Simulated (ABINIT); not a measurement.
## Geometry relaxation of Ta

Ta (Im-3m, 1 atom in the cell), computed with Kohn-Sham DFT of a periodic cell, PBE, JTH PAW PBE v2.0 (ABINIT 10.8.3).

The structure derives from an entry of the Crystallography Open Database. The run did not end well.

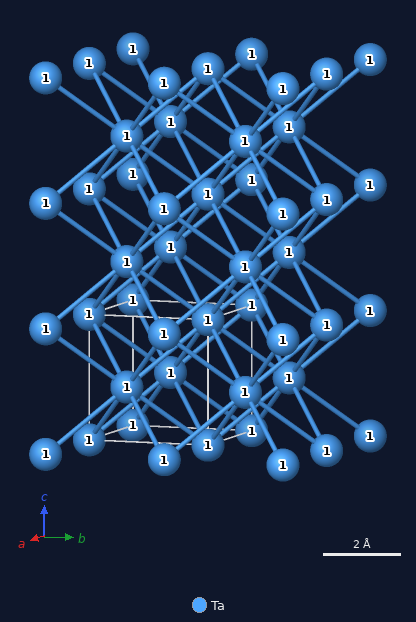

Fig. 1: The input geometry (ball-and-stick view of the cell 2 times as large as that of the calculation, set on its symmetry axes, repeated 2 × 2 × 3, seen slightly off an axis; atoms are numbered from 1 in the order of the input). An atom can appear more than once, as a periodic image. Near neighbours in the periodic cell (some may lie outside the picture): Ta has 8 Ta at 2.86 Å.

**Input**
```
# Pseudopotentials
pp_dirpath "./"
pseudos "Ta.GGA_PBE-JTH.xml"

# Structure
acell 3*1.0
rprim
    -3.1204669551     3.1204669551     3.1204669551
     3.1204669551    -3.1204669551     3.1204669551
     3.1204669551     3.1204669551    -3.1204669551
ntypat 1
znucl 73
natom 1
typat 1
xred
     0.0000000000     0.0000000000     0.0000000000
chkprim 0
chksymtnons 0
tolsym 1.0e-6

# Plane-wave basis
ecut 19.0
pawecutdg 38.0
pawxcdev 0

# k points
kptopt 1
ngkpt 11 11 11
nshiftk 1
shiftk 0.0 0.0 0.0

# Exchange and correlation
ixc 11

# Bands and occupations
nband 11
occopt 3
tsmear 0.00183747

# SCF cycle
nstep 100
tolvrs 1.0e-9

# Output
iomode 3
prtwf 0
prtden 0
prteig 0
prtebands 0

# Relaxation
ionmov 22
ntime 60
tolmxf 0.0002
optcell 2
dilatmx 1.08
ecutsm 0.5
strtarget 3*-6.797862e-04 3*0.0
```

Run as:
```bash
abinit run.abi > log 2>&1
```

**Log**
```
.Version 10.8.3 of ABINIT
 Symmetries : space group Im -3 m (#229); Bravais cI (body-center cubic)
================================================================================
 Values of the parameters that define the memory need of the present run
     intxc =       0    ionmov =      22      iscf =      17    lmnmax =      18
     lnmax =       6     mgfft =      24  mpssoang =       3    mqgrid =    3001
     natom =       1  nloc_mem =       2    nspden =       1   nspinor =       1
    nsppol =       1      nsym =      48    n1xccc =       1    ntypat =       1
    occopt =       3   xclevel =       2
       mpw =         621          nfft =       13824          nkpt =          56
 PAW method is used; the additional fine FFT grid is defined by:
   mgfftf=        36    nfftf =     46656
================================================================================
================================================================================

--------------------------------------------------------------------------------
------------- Echo of variables that govern the present computation ------------
--------------------------------------------------------------------------------
 -outvars: echo values of preprocessed input variables --------
            acell      1.0000000000E+00  1.0000000000E+00  1.0000000000E+00 Bohr
              amu      1.80947900E+02
          chkprim           0
      chksymtnons           0
          dilatmx      1.08000000E+00
             ecut      1.90000000E+01 Hartree
           ecutsm      5.00000000E-01 Hartree
           ionmov          22
                       outvar_i_n : Printing only first  50 k-points.
              ixc          11
                       outvar_i_n : Printing only first  50 k-points.
         kptrlatt       11    0    0      0   11    0      0    0   11
          kptrlen      5.94528804E+01
            natom           1
            nband          11
            ngfft          24      24      24
          ngfftdg          36      36      36
             nkpt          56
            nstep         100
             nsym          48
            ntime          60
           ntypat           1
                       prtocc : prtvol=0, do not print more k-points.
           occopt           3
          optcell           2
        pawecutdg      3.80000000E+01 Hartree
         pawxcdev           0
           prtden           0
        prtebands           0
           prteig           0
            prtwf           0
            rprim     -3.1204669551E+00  3.1204669551E+00  3.1204669551E+00
                       3.1204669551E+00 -3.1204669551E+00  3.1204669551E+00
                       3.1204669551E+00  3.1204669551E+00 -3.1204669551E+00
          spgroup         229
        strtarget     -6.79786200E-04 -6.79786200E-04 -6.79786200E-04
                       0.00000000E+00  0.00000000E+00  0.00000000E+00
           tolmxf      2.00000000E-04
           tolsym      1.00000000E-06
           tolvrs      1.00000000E-09
           tsmear      1.83747000E-03 Hartree
            typat      1
           useylm           1
                       outvars : Printing only first  50 k-points.
            znucl       73.00000

================================================================================

 chkinp: Checking input parameters for consistency.

================================================================================
== DATASET  1 ==================================================================

--- !DatasetInfo
iteration_state: {dtset: 1, }
dimensions: {natom: 1, nkpt: 56, mband: 11, nsppol: 1, nspinor: 1, nspden: 1, mpw: 621, }
cutoff_energies: {ecut:  19.0, pawecutdg:  38.0, }
electrons: {nelect:   1.30000000E+01, charge:   0.00000000E+00, occopt:   3.00000000E+00, tsmear:   1.83747000E-03, }
meta: {optdriver: 0, ionmov: 22, optcell: 2, iscf: 17, paral_kgb: 0, }
...

 Exchange-correlation functional for the present dataset will be:
  GGA: Perdew-Burke-Ernzerhof functional - ixc=11
  J.P.Perdew, K.Burke, M.Ernzerhof, PRL 77, 3865 (1996)

 Real(R)+Recip(G) space primitive vectors, cartesian coordinates (Bohr,Bohr^-1):
 R(1)= -3.1204670  3.1204670  3.1204670  G(1)=  0.0000000  0.1602324  0.1602324
 R(2)=  3.1204670 -3.1204670  3.1204670  G(2)=  0.1602324  0.0000000  0.1602324
 R(3)=  3.1204670  3.1204670 -3.1204670  G(3)=  0.1602324  0.1602324  0.0000000
 Unit cell volume ucvol=  1.2153987E+02 bohr^3
 Angles (23,13,12)=  1.09471221E+02  1.09471221E+02  1.09471221E+02 degrees

 Coarse grid specifications (used for wave-functions):

 getcut: wavevector=  0.0000  0.0000  0.0000  ngfft=  24  24  24
         ecut(hartree)=     22.162   => boxcut(ratio)=   2.09539

 Fine grid specifications (used for densities):

 getcut: wavevector=  0.0000  0.0000  0.0000  ngfft=  36  36  36
         ecut(hartree)=     44.323   => boxcut(ratio)=   2.22250

 getcut : COMMENT -
  Note that boxcut > 2.2 ; recall that boxcut=Gcut(box)/Gcut(sphere) = 2
  is sufficient for exact treatment of convolution.
  Such a large boxcut is a waste : you could raise ecut
  e.g. ecut=   54.733640 Hartrees makes boxcut=2

--- Pseudopotential description ------------------------------------------------
- pspini: atom type   1  psp file is ./Ta.GGA_PBE-JTH.xml
 Pseudopotential format is: paw10
 basis_size (lnmax)=  6 (lmn_size= 18), orbitals=   0   0   1   1   2   2
 Spheres core radius: rc_sph= 2.41973345
 Shapefunction is SIN type: shapef(r)=[sin(pi*r/rshp)/(pi*r/rshp)]**2
 Radius for shape functions =  2.11065461
 Compensation charge density is not taken into account in XC energy/potential

   9.99818744E+02                                ecore*ucvol(ha*bohr**3)
--------------------------------------------------------------------------------

================================================================================

=== [ionmov=22] Limited-memory Broyden-Fletcher-Goldfarb-Shanno method
================================================================================

--- Iteration: ( 1/60) Internal Cycle: (1/1)
--------------------------------------------------------------------------------

---SELF-CONSISTENT-FIELD CONVERGENCE--------------------------------------------

--- !BeginCycle
iteration_state: {dtset: 1, itime: 1, icycle: 1, }
solver: {iscf: 17, nstep: 100, nline: 4, wfoptalg: 10, }
tolerances: {tolvrs: 1.00E-09, }
...

     iter   Etot(hartree)      deltaE(h)  residm     nres2
 ETOT  1  -57.614081803527    -5.761E+01 1.294E+01 3.741E+00
 ETOT  2  -58.978205164744    -1.364E+00 1.316E-01 2.164E+00
 ETOT  3  -58.972223598840     5.982E-03 6.768E-02 4.728E-01
 ETOT  4  -58.970841487796     1.382E-03 6.158E-03 6.880E-03
 ETOT  5  -58.970962611842    -1.211E-04 3.395E-03 2.593E-03
 ETOT  6  -58.970952189977     1.042E-05 1.052E-03 2.145E-05
 ETOT  7  -58.970952810091    -6.201E-07 5.933E-04 9.625E-06
 ETOT  8  -58.970952771621     3.847E-08 1.897E-04 1.722E-07
 ETOT  9  -58.970952773863    -2.243E-09 4.297E-04 2.885E-08
 ETOT 10  -58.970952773835     2.851E-11 7.817E-05 9.551E-10

 At SCF step   10       nres2   =  9.55E-10 < tolvrs=  1.00E-09 =>converged.

 Cartesian components of stress tensor (hartree/bohr^3)
  sigma(1 1)= -9.25592541E-05  sigma(3 2)=  0.00000000E+00
  sigma(2 2)= -9.25592541E-05  sigma(3 1)=  0.00000000E+00
  sigma(3 3)= -9.25592541E-05  sigma(2 1)=  0.00000000E+00

--- !ResultsGS
iteration_state: {dtset: 1, itime: 1, icycle: 1, }
comment   : Summary of ground state results
lattice_vectors:
- [ -3.1204670,   3.1204670,   3.1204670, ]
- [  3.1204670,  -3.1204670,   3.1204670, ]
- [  3.1204670,   3.1204670,  -3.1204670, ]
lattice_lengths: [   5.40481,    5.40481,    5.40481, ]
lattice_angles: [109.471, 109.471, 109.471, ] # degrees, (23, 13, 12)
lattice_volume:   1.2153987E+02
convergence: {deltae:  2.851E-11, res2:  9.551E-10, residm:  7.817E-05, diffor: null, }
etotal    :  -5.89709528E+01
entropy   :   0.00000000E+00
fermie    :   3.98638144E-02
cartesian_stress_tensor: # hartree/bohr^3
- [ -9.25592541E-05,   0.00000000E+00,   0.00000000E+00, ]
- [  0.00000000E+00,  -9.25592541E-05,   0.00000000E+00, ]
- [  0.00000000E+00,   0.00000000E+00,  -9.25592541E-05, ]
pressure_GPa:   2.7232E+00
xred      :
- [  0.0000E+00,   0.0000E+00,   0.0000E+00, Ta]
cartesian_forces: # hartree/bohr
- [ -0.00000000E+00,  -0.00000000E+00,  -0.00000000E+00, ]
force_length_stats: {min:   0.00000000E+00, max:   0.00000000E+00, mean:   0.00000000E+00, }
...

 Integrated electronic density in atomic spheres:
 ------------------------------------------------
 Atom  Sphere_radius  Integrated_density
    1        2.41973         10.64773836

---OUTPUT-----------------------------------------------------------------------

 Cartesian coordinates (xcart) [bohr]
  0.00000000000000E+00  0.00000000000000E+00  0.00000000000000E+00
 Reduced coordinates (xred)
  0.00000000000000E+00  0.00000000000000E+00  0.00000000000000E+00
 Cartesian forces (fcart) [Ha/bohr]; max,rms= 0.00000E+00 0.00000E+00 (free atoms)
 -0.00000000000000E+00 -0.00000000000000E+00 -0.00000000000000E+00
 Gradient of E wrt nuclear positions in reduced coordinates (gred)
 -0.00000000000000E+00 -0.00000000000000E+00 -0.00000000000000E+00
 Scale of Primitive Cell (acell) [bohr]
  1.00000000000000E+00  1.00000000000000E+00  1.00000000000000E+00
 Real space primitive translations (rprimd) [bohr]
 -3.12046695510000E+00  3.12046695510000E+00  3.12046695510000E+00
  3.12046695510000E+00 -3.12046695510000E+00  3.12046695510000E+00
  3.12046695510000E+00  3.12046695510000E+00 -3.12046695510000E+00
 Unitary Cell Volume (ucvol) [Bohr^3]=  1.21539866496795E+02
 Angles (23,13,12)= [degrees]
  1.09471220634491E+02  1.09471220634491E+02  1.09471220634491E+02
 Lengths [Bohr]
  5.40480730957295E+00  5.40480730957295E+00  5.40480730957295E+00
 Stress tensor in cartesian coordinates (strten) [Ha/bohr^3]
 -9.25592541342612E-05  0.00000000000000E+00  0.00000000000000E+00
  0.00000000000000E+00 -9.25592541342751E-05  0.00000000000000E+00
  0.00000000000000E+00  0.00000000000000E+00 -9.25592541342612E-05
 Total energy (etotal) [Ha]= -5.89709527738349E+01

--- Iteration: ( 2/60) Internal Cycle: (1/1)
--------------------------------------------------------------------------------

---SELF-CONSISTENT-FIELD CONVERGENCE--------------------------------------------

--- !BeginCycle
iteration_state: {dtset: 1, itime: 2, icycle: 1, }
solver: {iscf: 17, nstep: 100, nline: 4, wfoptalg: 10, }
tolerances: {tolvrs: 1.00E-09, }
...

     iter   Etot(hartree)      deltaE(h)  residm     nres2
 ETOT  1  -58.973751074707    -5.897E+01 7.811E-01 4.007E+00
 ETOT  2  -58.968938624079     4.812E-03 4.372E-01 7.892E-02
 ETOT  3  -58.969091739029    -1.531E-04 7.458E-03 1.027E-02
 ETOT  4  -58.969119240259    -2.750E-05 1.885E-03 3.137E-05
 ETOT  5  -58.969119391109    -1.508E-07 8.903E-04 1.561E-06
 ETOT  6  -58.969119397543    -6.434E-09 9.575E-04 1.772E-07
 ETOT  7  -58.969119397646    -1.032E-10 3.514E-04 8.150E-10

 At SCF step    7       nres2   =  8.15E-10 < tolvrs=  1.00E-09 =>converged.

 Cartesian components of stress tensor (hartree/bohr^3)
  sigma(1 1)= -5.11607116E-04  sigma(3 2)=  0.00000000E+00
  sigma(2 2)= -5.11607116E-04  sigma(3 1)=  0.00000000E+00
  sigma(3 3)= -5.11607116E-04  sigma(2 1)=  0.00000000E+00

--- !ResultsGS
iteration_state: {dtset: 1, itime: 2, icycle: 1, }
comment   : Summary of ground state results
lattice_vectors:
- [ -3.0654943,   3.0654943,   3.0654943, ]
- [  3.0654943,  -3.0654943,   3.0654943, ]
- [  3.0654943,   3.0654943,  -3.0654943, ]
lattice_lengths: [   5.30959,    5.30959,    5.30959, ]
lattice_angles: [109.471, 109.471, 109.471, ] # degrees, (23, 13, 12)
lattice_volume:   1.1522893E+02
convergence: {deltae: -1.032E-10, res2:  8.150E-10, residm:  3.514E-04, diffor: null, }
etotal    :  -5.89691194E+01
entropy   :   0.00000000E+00
fermie    :   4.72457699E-02
cartesian_stress_tensor: # hartree/bohr^3
- [ -5.11607116E-04,   0.00000000E+00,   0.00000000E+00, ]
- [  0.00000000E+00,  -5.11607116E-04,   0.00000000E+00, ]
- [  0.00000000E+00,   0.00000000E+00,  -5.11607116E-04, ]
pressure_GPa:   1.5052E+01
xred      :
- [  0.0000E+00,   0.0000E+00,   0.0000E+00, Ta]
cartesian_forces: # hartree/bohr
- [ -0.00000000E+00,  -0.00000000E+00,  -0.00000000E+00, ]
force_length_stats: {min:   0.00000000E+00, max:   0.00000000E+00, mean:   0.00000000E+00, }
...

 Integrated electronic density in atomic spheres:
 ------------------------------------------------
 Atom  Sphere_radius  Integrated_density
    1        2.41973         10.72529729

---OUTPUT-----------------------------------------------------------------------

 Cartesian coordinates (xcart) [bohr]
  0.00000000000000E+00  0.00000000000000E+00  0.00000000000000E+00
 Reduced coordinates (xred)
  0.00000000000000E+00  0.00000000000000E+00  0.00000000000000E+00
 Cartesian forces (fcart) [Ha/bohr]; max,rms= 0.00000E+00 0.00000E+00 (free atoms)
 -0.00000000000000E+00 -0.00000000000000E+00 -0.00000000000000E+00
 Gradient of E wrt nuclear positions in reduced coordinates (gred)
 -0.00000000000000E+00 -0.00000000000000E+00 -0.00000000000000E+00
 Scale of Primitive Cell (acell) [bohr]
  5.30959185489115E+00  5.30959185489115E+00  5.30959185489115E+00
 Real space primitive translations (rprimd) [bohr]
 -3.06549428670845E+00  3.06549428670845E+00  3.06549428670845E+00
  3.06549428670845E+00 -3.06549428670845E+00  3.06549428670845E+00
  3.06549428670845E+00  3.06549428670845E+00 -3.06549428670845E+00
 Unitary Cell Volume (ucvol) [Bohr^3]=  1.15228928773193E+02
 Angles (23,13,12)= [degrees]
  1.09471220634491E+02  1.09471220634491E+02  1.09471220634491E+02
 Lengths [Bohr]
  5.30959185489115E+00  5.30959185489115E+00  5.30959185489115E+00
 Stress tensor in cartesian coordinates (strten) [Ha/bohr^3]
 -5.11607116469762E-04  0.00000000000000E+00  0.00000000000000E+00
  0.00000000000000E+00 -5.11607116469692E-04  0.00000000000000E+00
  0.00000000000000E+00  0.00000000000000E+00 -5.11607116469720E-04
 Total energy (etotal) [Ha]= -5.89691193976465E+01

 Difference of energy with previous step (new-old):
           Absolute (Ha)= 1.83338E-03
           Relative     = 3.10900E-05

--- Iteration: ( 3/60) Internal Cycle: (1/1)
--------------------------------------------------------------------------------

---SELF-CONSISTENT-FIELD CONVERGENCE--------------------------------------------

--- !BeginCycle
iteration_state: {dtset: 1, itime: 3, icycle: 1, }
solver: {iscf: 17, nstep: 100, nline: 4, wfoptalg: 10, }
tolerances: {tolvrs: 1.00E-09, }
...

     iter   Etot(hartree)      deltaE(h)  residm     nres2
 ETOT  1  -58.974110932165    -5.897E+01 2.136E-02 2.492E+00
 ETOT  2  -58.970662413632     3.449E-03 7.791E-04 4.899E-02
 ETOT  3  -58.970753021666    -9.061E-05 5.138E-05 6.078E-03
 ETOT  4  -58.970771371660    -1.835E-05 2.643E-05 2.646E-05
 ETOT  5  -58.970771435681    -6.402E-08 6.607E-06 1.033E-06
 ETOT  6  -58.970771438200    -2.518E-09 1.207E-05 1.176E-07
 ETOT  7  -58.970771437655     5.451E-10 3.017E-06 5.720E-10

 At SCF step    7       nres2   =  5.72E-10 < tolvrs=  1.00E-09 =>converged.

 Cartesian components of stress tensor (hartree/bohr^3)
  sigma(1 1)= -1.73912020E-04  sigma(3 2)=  0.00000000E+00
  sigma(2 2)= -1.73912020E-04  sigma(3 1)=  0.00000000E+00
  sigma(3 3)= -1.73912020E-04  sigma(2 1)=  0.00000000E+00

--- !ResultsGS
iteration_state: {dtset: 1, itime: 3, icycle: 1, }
comment   : Summary of ground state results
lattice_vectors:
- [ -3.1086927,   3.1086927,   3.1086927, ]
- [  3.1086927,  -3.1086927,   3.1086927, ]
- [  3.1086927,   3.1086927,  -3.1086927, ]
lattice_lengths: [   5.38441,    5.38441,    5.38441, ]
lattice_angles: [109.471, 109.471, 109.471, ] # degrees, (23, 13, 12)
lattice_volume:   1.2016926E+02
convergence: {deltae:  5.451E-10, res2:  5.720E-10, residm:  3.017E-06, diffor: null, }
etotal    :  -5.89707714E+01
entropy   :   0.00000000E+00
fermie    :   4.14729662E-02
cartesian_stress_tensor: # hartree/bohr^3
- [ -1.73912020E-04,   0.00000000E+00,   0.00000000E+00, ]
- [  0.00000000E+00,  -1.73912020E-04,   0.00000000E+00, ]
- [  0.00000000E+00,   0.00000000E+00,  -1.73912020E-04, ]
pressure_GPa:   5.1167E+00
xred      :
- [  0.0000E+00,   0.0000E+00,   0.0000E+00, Ta]
cartesian_forces: # hartree/bohr
- [ -0.00000000E+00,  -0.00000000E+00,  -0.00000000E+00, ]
force_length_stats: {min:   0.00000000E+00, max:   0.00000000E+00, mean:   0.00000000E+00, }
...

 Integrated electronic density in atomic spheres:
 ------------------------------------------------
 Atom  Sphere_radius  Integrated_density
    1        2.41973         10.65543889

---OUTPUT-----------------------------------------------------------------------

 Cartesian coordinates (xcart) [bohr]
  0.00000000000000E+00  0.00000000000000E+00  0.00000000000000E+00
 Reduced coordinates (xred)
  0.00000000000000E+00  0.00000000000000E+00  0.00000000000000E+00
 Cartesian forces (fcart) [Ha/bohr]; max,rms= 0.00000E+00 0.00000E+00 (free atoms)
 -0.00000000000000E+00 -0.00000000000000E+00 -0.00000000000000E+00
 Gradient of E wrt nuclear positions in reduced coordinates (gred)
 -0.00000000000000E+00 -0.00000000000000E+00 -0.00000000000000E+00
 Scale of Primitive Cell (acell) [bohr]
  5.38441374929819E+00  5.38441374929819E+00  5.38441374929819E+00
 Real space primitive translations (rprimd) [bohr]
 -3.10869272758563E+00  3.10869272758563E+00  3.10869272758563E+00
  3.10869272758563E+00 -3.10869272758563E+00  3.10869272758563E+00
  3.10869272758563E+00  3.10869272758563E+00 -3.10869272758563E+00
 Unitary Cell Volume (ucvol) [Bohr^3]=  1.20169258935266E+02
 Angles (23,13,12)= [degrees]
  1.09471220634491E+02  1.09471220634491E+02  1.09471220634491E+02
 Lengths [Bohr]
  5.38441374929819E+00  5.38441374929819E+00  5.38441374929819E+00
 Stress tensor in cartesian coordinates (strten) [Ha/bohr^3]
 -1.73912019671221E-04  0.00000000000000E+00  0.00000000000000E+00
  0.00000000000000E+00 -1.73912019671249E-04  0.00000000000000E+00
  0.00000000000000E+00  0.00000000000000E+00 -1.73912019671249E-04
 Total energy (etotal) [Ha]= -5.89707714376546E+01

 Difference of energy with previous step (new-old):
           Absolute (Ha)=-1.65204E-03
           Relative     =-2.80149E-05

--- !Ionmov22Error
message: |
    Lbfgs routine failed. Returned value: 0
    Restart your calculation from last step or try a different ionmov
...
```

**Trajectory as extended XYZ (Å, eV, eV/Å), 3 frames, from step=0 to step=2**
```
1
Lattice="-1.6513 1.6513 1.6513 1.6513 -1.6513 1.6513 1.6513 1.6513 -1.6513" Properties=species:S:1:pos:R:3:forces:R:3 step=0 energy=-1604.68137
Ta    0.0000    0.0000    0.0000    0.0000   0.0000   0.0000
1
Lattice="-1.6222 1.6222 1.6222 1.6222 -1.6222 1.6222 1.6222 1.6222 -1.6222" Properties=species:S:1:pos:R:3:forces:R:3 step=1 energy=-1604.63149
Ta    0.0000    0.0000    0.0000    0.0000   0.0000   0.0000
1
Lattice="-1.6450 1.6450 1.6450 1.6450 -1.6450 1.6450 1.6450 1.6450 -1.6450" Properties=species:S:1:pos:R:3:forces:R:3 step=2 energy=-1604.67644
Ta    0.0000    0.0000    0.0000    0.0000   0.0000   0.0000
```

**Outcome**

```csv
quantity,value
outcome,ended with an error
space group (tolerance 0.01 Å),Im-3m (229)
electrons treated,13
free energy,−1604.6764 eV
gap on the k-point mesh,none (metallic)
pressure,5.12 GPa
final volume,17.81 Å³
largest force (length of the vector) at the end,under 0.001 eV/Å
final cell,"a = 2.849 Å, b = 2.849 Å, c = 2.849 Å, α = 109.47°, β = 109.47°, γ = 109.47°"
hardware,"1 thread of Arm Neoverse V1, 24 GiB of memory available, shared host"
wall time,26 s
peak memory,0.11 GiB
```

The run ended with an error.
